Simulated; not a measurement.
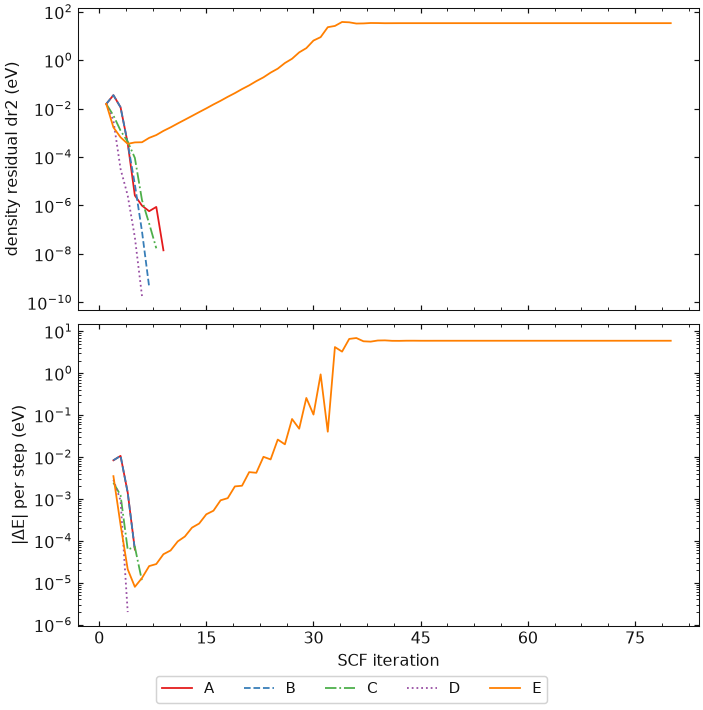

Several SCF runs on one cell, each with SCF settings of its own.
TiPt (Pm-3m, 2 atoms in the cell); DFT, LDA, PAW, plane waves, scalar-relativistic; cutoff 420 eV, 9×9×9 k-mesh, Gaussian smearing of 0.05 eV.
All start from atomic densities corrected by a trained network.

A: Broyden, beta 1.0, history 2, no preconditioner
B: Anderson, beta 1.0, history 8, no preconditioner
C: Broyden, beta 0.3, preconditioner ldos
D: iteration limit 15
E: linear mixing, beta 0.3, no preconditioner

Which runs converged, and in how many iterations?

Answer. Run D converged in 6 iterations. Run B converged in 7 iterations. Run C converged in 8 iterations. Run A converged in 9 iterations. Run E stopped unconverged after 80 (the residual grew by about 3 orders of magnitude and ended in a two-step oscillation).

The converged runs agree in energy within 1 meV per atom.

Time and hardware: 5 timed runs behind this (inputs of 2 atoms; 1 unconverged or failed) lasted 2 to 14 s of wall time each (median 2 s), on 2 threads of Intel Xeon at 2.5 GHz (Skylake/Cascade Lake). The hosts were shared, so the times are rough. The program was a development build.
